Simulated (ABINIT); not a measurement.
# Band-structure run, with input and output: Mo (part 2 of 3)

The same run, continued: Mo (1 atom in the cell); Kohn-Sham DFT of a periodic cell, PBE, PseudoDojo NC SR PBE v0.4.1 standard, no spin polarisation (ABINIT 10.8.3); cutoff 1088.46 eV, 12×12×12 k-mesh, fermi-dirac of 0.05 eV. The structure derives from a Materials Project entry.

Geometry of the input (Å; fractional positions):
```
-1.5838  1.5838  1.5838
1.5838  -1.5838  1.5838
1.5838  1.5838  -1.5838
Mo 0.0000  0.0000  0.0000
```

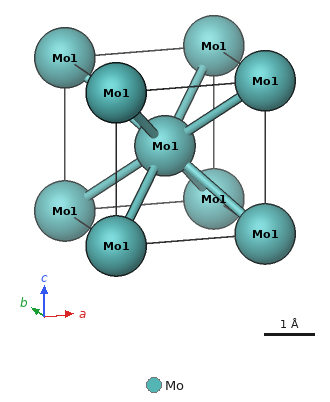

Figure 1. The structure as given in the input (ball-and-stick view of the cell 2 times as large as that of the calculation, set on its symmetry axes, seen slightly off an axis; atoms are numbered from 1 in the order of the input).

Log, continued:
```
================================================================================
== DATASET  2 ==================================================================

--- !DatasetInfo
iteration_state: {dtset: 2, }
dimensions: {natom: 1, nkpt: 35, mband: 15, nsppol: 1, nspinor: 1, nspden: 1, mpw: 1319, }
cutoff_energies: {ecut:  40.0, pawecutdg:  -1.0, }
electrons: {nelect:   1.40000000E+01, charge:   0.00000000E+00, occopt:   3.00000000E+00, tsmear:   1.83746611E-03, }
meta: {optdriver: 0, ionmov: 0, optcell: 0, iscf: -2, paral_kgb: 0, }
...

 mkfilename : getden/=0, take file _DEN from output of DATASET   1.

 Exchange-correlation functional for the present dataset will be:
  GGA: Perdew-Burke-Ernzerhof functional - ixc=11
  J.P.Perdew, K.Burke, M.Ernzerhof, PRL 77, 3865 (1996)

 Real(R)+Recip(G) space primitive vectors, cartesian coordinates (Bohr,Bohr^-1):
 R(1)= -2.9929652  2.9929652  2.9929652  G(1)=  0.0000000  0.1670584  0.1670584
 R(2)=  2.9929652 -2.9929652  2.9929652  G(2)=  0.1670584  0.0000000  0.1670584
 R(3)=  2.9929652  2.9929652 -2.9929652  G(3)=  0.1670584  0.1670584  0.0000000
 Unit cell volume ucvol=  1.0724202E+02 bohr^3
 Angles (23,13,12)=  1.09471221E+02  1.09471221E+02  1.09471221E+02 degrees

 getcut: wavevector=  0.0000  0.0000  0.0000  ngfft=  30  30  30
         ecut(hartree)=     40.000   => boxcut(ratio)=   2.03266
--------------------------------------------------------------------------------

================================================================================
 Non-SCF case, kpt    1 (  0.00000  0.00000  0.00000), residuals and eigenvalues=
  2.31E-13  6.64E-13  4.49E-13  3.80E-13  1.36E-13  3.29E-13  1.49E-13  6.59E-13
  2.06E-13  8.06E-13  1.60E-13  2.28E-13  1.79E-13  3.09E-07  1.98E-04
 -1.6308E+00 -6.4956E-01 -6.4956E-01 -6.4956E-01  3.5791E-01  5.7277E-01
  5.7277E-01  5.7277E-01  6.8145E-01  6.8145E-01  1.1693E+00  1.1693E+00
  1.1693E+00  1.5797E+00  1.5797E+00
 Non-SCF case, kpt    2 (  0.06250 -0.06250  0.06250), residuals and eigenvalues=
  3.94E-13  6.00E-13  4.63E-13  3.06E-13  4.33E-13  2.30E-13  1.22E-13  8.27E-13
  7.18E-13  7.84E-13  2.30E-13  8.20E-13  1.70E-13  1.09E-09  2.96E-05
 -1.6301E+00 -6.5228E-01 -6.5080E-01 -6.5080E-01  3.7029E-01  5.7209E-01
  5.7209E-01  5.7825E-01  6.6549E-01  6.8712E-01  1.1819E+00  1.1898E+00
  1.1898E+00  1.4696E+00  1.6027E+00
 Non-SCF case, kpt    3 (  0.12500 -0.12500  0.12500), residuals and eigenvalues=
  9.29E-13  1.46E-13  3.45E-13  3.69E-13  3.63E-13  4.53E-13  6.44E-13  1.74E-13
  2.86E-13  2.39E-13  9.55E-13  2.30E-13  7.11E-13  3.66E-13  7.08E-06
 -1.6282E+00 -6.5931E-01 -6.5433E-01 -6.5433E-01  4.0413E-01  5.7272E-01
  5.7272E-01  5.9437E-01  6.2541E-01  7.0230E-01  1.2124E+00  1.2456E+00
  1.2456E+00  1.3276E+00  1.6244E+00
 Non-SCF case, kpt    4 (  0.18750 -0.18750  0.18750), residuals and eigenvalues=
  4.38E-13  2.02E-13  4.84E-13  8.87E-13  4.09E-13  4.58E-13  2.65E-13  7.27E-13
  2.48E-13  1.37E-13  3.03E-13  3.71E-13  5.81E-13  4.87E-12  2.93E-10
 -1.6255E+00 -6.6802E-01 -6.5970E-01 -6.5970E-01  4.4900E-01  5.7549E-01
  5.8024E-01  5.8024E-01  6.2009E-01  7.2189E-01  1.2221E+00  1.2489E+00
  1.3107E+00  1.3107E+00  1.5442E+00
 Non-SCF case, kpt    5 (  0.25000 -0.25000  0.25000), residuals and eigenvalues=
  5.70E-13  4.21E-13  2.05E-13  3.82E-13  8.65E-13  7.79E-13  4.47E-13  6.08E-13
  6.01E-13  2.32E-13  4.05E-13  7.61E-13  3.95E-13  4.38E-13  1.19E-09
 -1.6224E+00 -6.7570E-01 -6.6612E-01 -6.6612E-01  4.8475E-01  5.2643E-01
  5.9947E-01  5.9947E-01  6.5338E-01  7.4446E-01  1.1784E+00  1.2849E+00
  1.2960E+00  1.2960E+00  1.5561E+00
 Non-SCF case, kpt    6 (  0.31250 -0.31250  0.31250), residuals and eigenvalues=
  7.89E-13  3.82E-13  2.44E-13  7.09E-13  3.05E-13  6.26E-13  5.06E-13  3.65E-13
  1.60E-13  1.78E-13  6.26E-13  5.33E-13  7.58E-13  9.85E-11  9.67E-05
 -1.6196E+00 -6.8071E-01 -6.7262E-01 -6.7262E-01  4.8436E-01  4.8796E-01
  6.3281E-01  6.3281E-01  6.9082E-01  7.8476E-01  1.1979E+00  1.1979E+00
  1.2004E+00  1.3177E+00  1.6053E+00
 Non-SCF case, kpt    7 (  0.37500 -0.37500  0.37500), residuals and eigenvalues=
  8.83E-13  8.38E-13  2.83E-13  2.88E-13  7.23E-14  1.53E-13  3.59E-13  6.02E-13
  7.86E-13  2.07E-13  5.43E-13  2.40E-13  6.99E-13  2.70E-10  1.30E-05
 -1.6173E+00 -6.8291E-01 -6.7820E-01 -6.7820E-01  4.5263E-01  4.6327E-01
  6.7963E-01  6.7963E-01  7.2696E-01  8.4925E-01  1.0895E+00  1.0895E+00
  1.2636E+00  1.3448E+00  1.4999E+00
 Non-SCF case, kpt    8 (  0.43750 -0.43750  0.43750), residuals and eigenvalues=
  7.89E-13  4.43E-13  1.87E-13  3.73E-13  2.64E-13  8.41E-13  2.96E-13  2.10E-13
  6.16E-13  3.23E-13  3.56E-13  4.76E-13  7.93E-13  7.73E-12  7.72E-13
 -1.6158E+00 -6.8332E-01 -6.8195E-01 -6.8195E-01  4.3302E-01  4.3692E-01
  7.3327E-01  7.3327E-01  7.5418E-01  9.1773E-01  9.9594E-01  9.9594E-01
  1.3288E+00  1.3631E+00  1.3906E+00
 Non-SCF case, kpt    9 (  0.50000 -0.50000  0.50000), residuals and eigenvalues=
  4.54E-13  3.17E-13  8.25E-13  4.83E-13  1.61E-13  2.85E-13  2.80E-13  4.55E-13
  2.77E-13  2.02E-13  4.99E-13  2.75E-13  6.08E-13  4.12E-13  4.12E-13
 -1.6153E+00 -6.8327E-01 -6.8327E-01 -6.8327E-01  4.2640E-01  4.2640E-01
  7.6449E-01  7.6449E-01  7.6449E-01  9.5105E-01  9.5105E-01  9.5105E-01
  1.3328E+00  1.3695E+00  1.3695E+00
 Non-SCF case, kpt   10 (  0.41667 -0.41667  0.50000), residuals and eigenvalues=
  6.50E-13  1.58E-13  4.93E-13  3.00E-13  5.63E-13  7.00E-13  2.56E-13  2.33E-13
  2.65E-13  1.59E-13  7.54E-13  1.26E-13  5.44E-13  3.73E-09  4.99E-11
 -1.6157E+00 -6.8431E-01 -6.8210E-01 -6.8115E-01  4.3305E-01  4.3512E-01
  7.2714E-01  7.3432E-01  7.6620E-01  9.4679E-01  9.6503E-01  9.8937E-01
  1.3480E+00  1.3583E+00  1.3768E+00
 Non-SCF case, kpt   11 (  0.33333 -0.33333  0.50000), residuals and eigenvalues=
  7.34E-13  1.56E-13  1.18E-13  5.12E-13  1.35E-13  1.83E-13  3.82E-13  1.37E-13
  1.53E-13  2.80E-13  3.21E-13  8.87E-13  7.40E-13  2.36E-13  6.36E-08
 -1.6169E+00 -6.8715E-01 -6.7888E-01 -6.7527E-01  4.4995E-01  4.6073E-01
  6.5901E-01  6.7609E-01  7.7095E-01  9.2998E-01  9.8820E-01  1.0602E+00
  1.3124E+00  1.3397E+00  1.4654E+00
 Non-SCF case, kpt   12 (  0.25000 -0.25000  0.50000), residuals and eigenvalues=
  2.69E-13  5.43E-13  2.46E-13  1.76E-13  4.10E-13  9.81E-13  3.65E-13  1.23E-13
  7.20E-13  7.25E-13  5.65E-13  7.47E-13  6.71E-13  4.70E-11  8.89E-05
 -1.6185E+00 -6.9095E-01 -6.7440E-01 -6.6707E-01  4.6442E-01  5.0166E-01
  5.9408E-01  6.3311E-01  7.7762E-01  8.9317E-01  1.0081E+00  1.1303E+00
  1.2476E+00  1.3390E+00  1.5765E+00
 Non-SCF case, kpt   13 (  0.16667 -0.16667  0.50000), residuals and eigenvalues=
  6.73E-13  2.06E-13  8.32E-13  2.80E-13  2.25E-13  2.03E-13  1.21E-13  5.00E-13
  5.79E-13  7.99E-13  2.58E-13  5.67E-13  6.03E-13  1.56E-10  9.30E-05
 -1.6201E+00 -6.9469E-01 -6.6983E-01 -6.5863E-01  4.5702E-01  5.4300E-01
  5.5558E-01  6.3440E-01  7.8453E-01  8.3600E-01  1.0238E+00  1.1672E+00
  1.1909E+00  1.3665E+00  1.5828E+00
 Non-SCF case, kpt   14 (  0.08333 -0.08333  0.50000), residuals and eigenvalues=
  4.23E-13  4.63E-13  9.72E-13  2.51E-13  2.26E-13  4.28E-13  9.34E-14  1.26E-13
  3.83E-13  2.79E-13  1.81E-13  2.40E-13  2.80E-13  9.29E-11  4.93E-05
 -1.6213E+00 -6.9739E-01 -6.6641E-01 -6.5230E-01  4.3819E-01  5.1064E-01
  6.1938E-01  6.6466E-01  7.6664E-01  7.8974E-01  1.0348E+00  1.0947E+00
  1.2359E+00  1.4107E+00  1.5603E+00
 Non-SCF case, kpt   15 (  0.00000  0.00000  0.50000), residuals and eigenvalues=
  7.27E-13  1.59E-13  2.47E-13  4.77E-13  9.18E-13  9.20E-13  4.22E-13  1.06E-13
  5.43E-13  6.34E-13  5.71E-13  1.38E-13  7.22E-13  1.78E-10  7.62E-05
 -1.6217E+00 -6.9837E-01 -6.6515E-01 -6.4995E-01  4.2974E-01  4.9958E-01
  6.7880E-01  6.8223E-01  7.0474E-01  7.9168E-01  1.0396E+00  1.0627E+00
  1.2538E+00  1.4362E+00  1.5468E+00
 Non-SCF case, kpt   16 (  0.00000  0.00000  0.41667), residuals and eigenvalues=
  3.09E-13  3.85E-13  1.39E-13  1.14E-13  1.14E-13  1.95E-13  1.35E-13  4.55E-13
  6.70E-13  1.64E-13  7.47E-13  4.95E-13  5.63E-13  1.50E-08  3.29E-06
 -1.6223E+00 -6.9529E-01 -6.6414E-01 -6.4992E-01  4.3358E-01  5.0361E-01
  6.4605E-01  6.8462E-01  7.0150E-01  7.6842E-01  1.0713E+00  1.0780E+00
  1.2904E+00  1.4598E+00  1.5006E+00
 Non-SCF case, kpt   17 (  0.00000  0.00000  0.33333), residuals and eigenvalues=
  5.32E-13  3.53E-13  8.20E-13  9.43E-13  3.38E-13  4.91E-13  1.80E-13  1.83E-13
  1.95E-13  2.06E-13  9.29E-13  9.32E-13  8.64E-13  1.12E-12  2.28E-05
 -1.6240E+00 -6.8675E-01 -6.6136E-01 -6.4985E-01  4.3977E-01  5.1512E-01
  5.9511E-01  6.7400E-01  6.9422E-01  7.1609E-01  1.1183E+00  1.1421E+00
  1.3818E+00  1.4096E+00  1.5049E+00
 Non-SCF case, kpt   18 (  0.00000  0.00000  0.25000), residuals and eigenvalues=
  8.95E-13  1.69E-13  3.55E-13  7.88E-13  6.39E-13  9.58E-13  3.66E-13  3.98E-13
  3.71E-13  1.93E-13  5.89E-13  9.11E-13  3.10E-13  3.63E-09  6.50E-08
 -1.6263E+00 -6.7478E-01 -6.5750E-01 -6.4975E-01  4.2974E-01  5.3218E-01
  5.6512E-01  6.5973E-01  6.6252E-01  6.8729E-01  1.1659E+00  1.2096E+00
  1.3169E+00  1.4347E+00  1.4991E+00
 Non-SCF case, kpt   19 (  0.00000  0.00000  0.16667), residuals and eigenvalues=
  3.39E-13  2.68E-13  2.72E-13  1.36E-13  1.41E-13  1.87E-13  3.38E-13  1.87E-13
  3.08E-13  3.91E-13  8.77E-13  3.37E-13  8.55E-13  2.97E-11  9.37E-08
 -1.6286E+00 -6.6240E-01 -6.5357E-01 -6.4965E-01  3.9788E-01  5.5118E-01
  5.6628E-01  6.1317E-01  6.6113E-01  6.8315E-01  1.1870E+00  1.2235E+00
  1.2395E+00  1.4355E+00  1.5011E+00
 Non-SCF case, kpt   20 (  0.00000  0.00000  0.08333), residuals and eigenvalues=
  3.71E-13  2.56E-13  4.04E-13  9.31E-13  2.09E-13  7.91E-13  2.11E-13  3.69E-13
  4.02E-13  1.33E-13  6.49E-13  4.67E-13  1.63E-13  1.05E-08  1.69E-07
 -1.6302E+00 -6.5305E-01 -6.5064E-01 -6.4959E-01  3.6887E-01  5.6668E-01
  5.7163E-01  5.8311E-01  6.7303E-01  6.8167E-01  1.1769E+00  1.1877E+00
  1.1892E+00  1.5080E+00  1.5520E+00
 Non-SCF case, kpt   21 (  0.00000  0.00000  0.00000), residuals and eigenvalues=
  2.31E-13  6.64E-13  4.49E-13  3.80E-13  1.36E-13  3.29E-13  1.49E-13  6.59E-13
  2.06E-13  8.06E-13  1.60E-13  2.28E-13  1.79E-13  3.09E-07  1.98E-04
 -1.6308E+00 -6.4956E-01 -6.4956E-01 -6.4956E-01  3.5791E-01  5.7277E-01
  5.7277E-01  5.7277E-01  6.8145E-01  6.8145E-01  1.1693E+00  1.1693E+00
  1.1693E+00  1.5797E+00  1.5797E+00
 Non-SCF case, kpt   22 (  0.03571  0.03571  0.03571), residuals and eigenvalues=
  4.95E-13  7.12E-13  7.21E-13  4.69E-13  1.29E-13  3.85E-13  3.12E-13  3.44E-13
  5.80E-13  3.23E-13  1.52E-13  4.29E-13  2.37E-13  4.20E-09  4.45E-07
 -1.6301E+00 -6.5373E-01 -6.5000E-01 -6.5000E-01  3.6994E-01  5.6762E-01
  5.6762E-01  5.8634E-01  6.7718E-01  6.7718E-01  1.1775E+00  1.1899E+00
  1.1899E+00  1.5286E+00  1.5286E+00
 Non-SCF case, kpt   23 (  0.07143  0.07143  0.07143), residuals and eigenvalues=
  3.94E-13  1.41E-13  4.43E-13  5.83E-13  3.25E-13  6.33E-13  6.75E-13  3.33E-13
  4.79E-13  5.60E-13  4.15E-13  6.55E-13  4.09E-13  8.18E-11  1.32E-05
 -1.6284E+00 -6.6427E-01 -6.5139E-01 -6.5139E-01  4.0221E-01  5.5190E-01
  5.5190E-01  6.2746E-01  6.7310E-01  6.7310E-01  1.2021E+00  1.2219E+00
  1.2219E+00  1.4944E+00  1.4945E+00
 Non-SCF case, kpt   24 (  0.10714  0.10714  0.10714), residuals and eigenvalues=
  5.70E-13  3.87E-13  5.11E-13  3.28E-13  3.77E-13  4.75E-13  2.36E-13  4.34E-13
  7.16E-13  1.70E-13  5.51E-13  7.23E-13  8.31E-13  1.18E-10  4.50E-07
 -1.6260E+00 -6.7652E-01 -6.5394E-01 -6.5394E-01  4.4592E-01  5.3095E-01
  5.3095E-01  6.7758E-01  6.7758E-01  6.9505E-01  1.2083E+00  1.2083E+00
  1.2429E+00  1.3552E+00  1.5550E+00
 Non-SCF case, kpt   25 (  0.14286  0.14286  0.14286), residuals and eigenvalues=
  8.18E-13  1.58E-13  2.57E-13  1.72E-13  6.54E-13  2.39E-13  2.67E-13  2.54E-13
  4.41E-13  9.74E-13  9.44E-13  2.69E-13  1.93E-13  8.75E-13  4.67E-05
 -1.6237E+00 -6.8559E-01 -6.5778E-01 -6.5778E-01  4.9177E-01  5.1461E-01
  5.1461E-01  6.8795E-01  6.8795E-01  7.8218E-01  1.1638E+00  1.1638E+00
  1.2030E+00  1.3000E+00  1.5760E+00
 Non-SCF case, kpt   26 (  0.17857  0.17857  0.17857), residuals and eigenvalues=
  6.85E-13  1.96E-13  1.63E-13  3.08E-13  2.16E-13  3.44E-13  2.70E-13  6.60E-13
  7.58E-13  5.87E-13  6.10E-13  3.93E-13  9.07E-13  3.53E-11  1.85E-06
 -1.6220E+00 -6.8825E-01 -6.6280E-01 -6.6280E-01  5.0881E-01  5.0881E-01
  5.2929E-01  6.9884E-01  6.9884E-01  8.7457E-01  1.0784E+00  1.1182E+00
  1.1182E+00  1.3730E+00  1.5549E+00
 Non-SCF case, kpt   27 (  0.21429  0.21429  0.21429), residuals and eigenvalues=
  1.73E-13  5.04E-13  3.39E-13  4.16E-13  5.31E-13  3.53E-13  9.44E-13  4.34E-13
```

The command was `abinit run.abi > log 2>&1`.
